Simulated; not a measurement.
A periodic structure is given below.

```yaml
crystal:
  lattice:
    - [4.74600, 0.00000, 0.00000]
    - [0.00000, 5.86400, 0.00000]
    - [0.00000, 0.00000, 5.16800]
  atoms:
    - { symbol: In, position: [0.00000, 0.00000, 0.67000] }
    - { symbol: In, position: [0.50000, 0.50000, 0.33000] }
    - { symbol: Au, position: [0.50000, 0.00000, 0.33000] }
    - { symbol: Au, position: [0.00000, 0.50000, 0.67000] }
    - { symbol: Au, position: [0.00000, 0.25000, 0.16700] }
    - { symbol: Au, position: [0.00000, 0.75000, 0.16700] }
    - { symbol: Au, position: [0.50000, 0.75000, 0.83300] }
    - { symbol: Au, position: [0.50000, 0.25000, 0.83300] }
```

**What crystal do these data define?**

The solid is InAu3. It is primitive orthorhombic, space group Pmmn (No. 59). Counting shared atoms by their share gives 2 In, 6 Au, or 8 atoms. Each In atom has twelve Au in an anticuboctahedral arrangement at 2.91 to 2.98 Å around it. Around each Au lie eight Au and four In in an anticuboctahedral arrangement (2.91 to 2.98 Å to Au, 2.91 to 2.98 Å to In). The bonds build a three-dimensional framework.

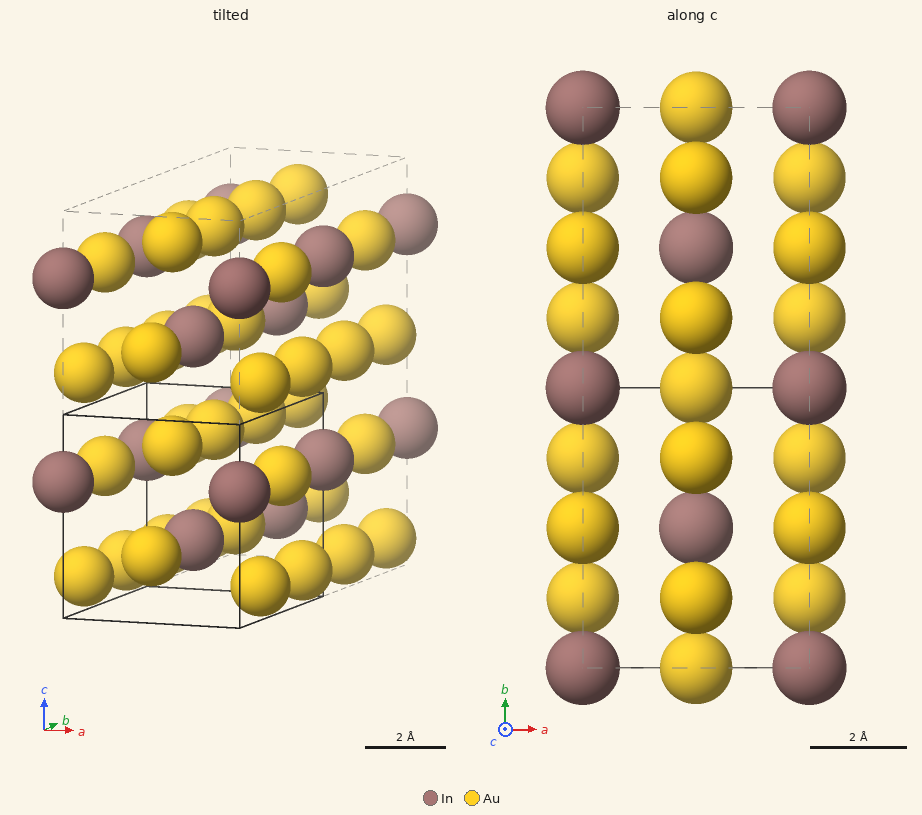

This spheres-only model is shown slightly off an axis and along the c axis. A 1×2×2 array of cells is drawn; the conventional unit cell has the solid edges. Colours: indium brown, gold yellow.

The cell started as a structure as deposited in the Crystallography Open Database. Earlier steps of the study may have refined or changed the cell and positions. A calculation with the program used it as input.

At this level of theory the cell isn't at rest (compressed, at 7 GPa), so its distances can differ from those at equilibrium, the more so the softer the solid.

Time and hardware: the PBE single point behind this (8 atoms in its input) needed 17 s (wall time) on one thread of Arm Neoverse V2, with a peak memory of 0.52 GiB. Launch command: `dft run input.yaml --threads 1 --pin off --max-ram 2560MiB --backend cpu --events-out ev --progress --plain --runs-dir out`. The host was shared with other jobs. The program was a development build.
